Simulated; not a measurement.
The calculation's input:

```
crystal:
  lattice:
    - [3.1222583856, 0.0, 0.0]
    - [-1.5611291928, 2.7039550791, 0.0]
    - [0.0, 0.0, 4.961027497]
  atoms:
    - { symbol: Ta, position: [0.341878406, 0.67579783, 0.2492955238] }
    - { symbol: Ta, position: [0.6469321512, 0.3195935907, 0.7533074782] }
    - { symbol: C, position: [0.0111894428, 0.0046085793, -0.002603002] }
basis:
  ecutwfc: 420
kpoints:
  mp_grid: { grid: [12, 12, 8] }
hamiltonian:
  xc: pbe
scf:
  occupations: { method: gaussian, width: 0.15 }
output:
  forces: true
  stress: true
  eigenvalues: true
  write_density: true
  write_potential: true
  elf: true
  volumetric_format: npy
relax:
  adjacent_minimum: "off"
  f_tol: 0.01
  max_steps: 80
  cell: { stress_tol: 0.1 }
```

Run with:

```sh
dft run input.yaml --threads 1 --pin off --max-ram 2560MiB --backend cpu --events-out ev --progress --plain --runs-dir out
```

Below, planes, directions and counts refer to the conventional cell (a = 3.12 Å, b = 3.12 Å, c = 4.96 Å, α = 90.00°, β = 90.00°, γ = 120.00°).

The fields are those of the relaxed geometry.

Space group P-3m1; changed on purpose from its base cell (all atoms moved at random, sigma 0.05 A a component; relaxed back).

Method: DFT PBE, scalar-relativistic, plane waves, PAW.

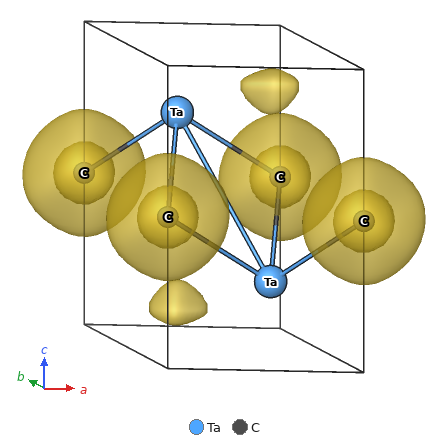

Ta2C. Isosurface of the electron localisation function at 0.65 (yellow), seen at an oblique angle. Core shells and regions of very low density are left out. Sticks mark near contacts.

> Where are the electrons localised?

The ELF exceeds this value in one region wrapped around C (its valence shell) and two pockets between the atoms, centred on no nucleus (multi-centre or interstitial), counted in one cell of 3 atoms. Any copies at cell faces, edges or corners count once.

Values along some short contacts:
Ta–C (2.20 Å): the ELF peaks at about 0.75 in the valence shell of C, 0.7 Å from its nucleus, and is about 0.25 at the midpoint. Ta–Ta (3.05 Å): the ELF is about 0.40 at the midpoint.

Time and hardware: the PBE cell relaxation behind this (3 atoms in its input) took 3.2 min (wall time) on one thread of Intel Xeon Platinum 8488C (Sapphire Rapids), with a peak memory of 0.82 GiB. The host was shared, so the time is rough. The program was a development build.
